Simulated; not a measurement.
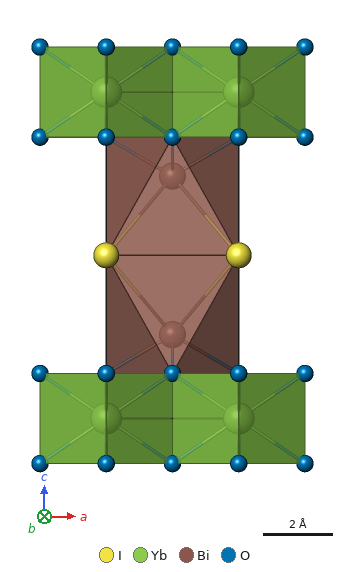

Crystalline YbBi$_{2}$IO$_{4}$ (set up in P4/mmm), before the relaxation. The picture is a polyhedral view of the cell of the calculation, seen along the b axis.

These are results of DFT, PAW plane waves, PBE, not measurements.

Input file:
```yaml
crystal:
  lattice:
    - [3.843195, 0.0, 0.0]
    - [0.0, 3.843195, 0.0]
    - [0.0, 0.0, 9.469632]
  atoms:
    - { symbol: I, position: [0.0, 0.0, 0.5] }
    - { symbol: Yb, position: [0.0, 0.0, 0.0] }
    - { symbol: Bi, position: [0.5, 0.5, 0.7429] }
    - { symbol: Bi, position: [0.5, 0.5, 0.2571] }
    - { symbol: O, position: [0.5, 0.0, 0.862] }
    - { symbol: O, position: [0.0, 0.5, 0.862] }
    - { symbol: O, position: [0.5, 0.0, 0.138] }
    - { symbol: O, position: [0.0, 0.5, 0.138] }
  symmetry: { tolerance: 0.0003 }
kpoints:
  mp_grid: { grid: [5, 5, 2], shift: [0, 0, 0] }
magnetization:
  spin_polarized: false
scf:
  occupations: { method: fermi_dirac }
hamiltonian:
  pseudopotentials: { kind: paw }
  xc: pbe
basis:
  ecutwfc: 420
output:
  forces: true
  stress: true
  eigenvalues: true
  write_density: true
  write_potential: true
  elf: true
  volumetric_format: npy
relax:
  max_steps: 40
  cell: {}
```

Run as
```bash
dft run input.yaml --threads 1 --pin off --max-ram 2560MiB --backend cpu --events-out ev --progress --plain --runs-dir out
```

Question: Predict the outcome.

Answer: The energy falls by 33.3 meV per atom in 7 accepted moves (11 points after the start). The largest force component goes from 0.5 to 0.0043 eV/Å. Pressure: 7.32 GPa at the start and 0.03 GPa at the end. The line search rejected the trial step at point 9 of the run, counted from 0. The SCF was repeated 3 times at an unchanged geometry on a basis and grid sized afresh for the cell, which shifted the energy by 4.6 meV per atom at most. The largest moves relative to the cell, 0.052 Å, are those of Bi3 and Bi4. Bi4 goes along −c. By element the largest moves are Bi 0.052 Å, O 0.022 Å. I and Yb stay in place. The drawn cell changes as follows: a = b 3.843 → 3.931 Å (+2.3 %), c 9.470 → 9.845 Å (+4.0 %); the volume changes by +8.8 %. Among the contacts that change: I1–Bi3 3.560 → 3.701 Å, Yb2–O5 2.324 → 2.402 Å, Bi3–O5 2.228 → 2.252 Å. Among the angles between lasting bonds that change: O5–Bi3–O5 119.2° → 121.6°, Bi3–O6–Bi3 119.2° → 121.6°. The space group stays P4/mmm (No. 123).

After the run, drawn alike:

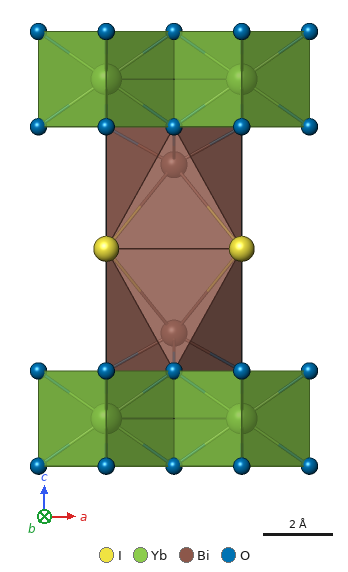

Limits of the set-up: an odd number of electrons was run without spin polarisation, which fails if the electron would localise; 4f states are treated without a Hubbard U.

Cost: the run behind this (8 atoms in its input) took 49 s (wall time) on one thread of AMD EPYC 9R45 (Zen 5), with a peak memory of 0.54 GiB. The host was shared with other jobs. The program was a development build.
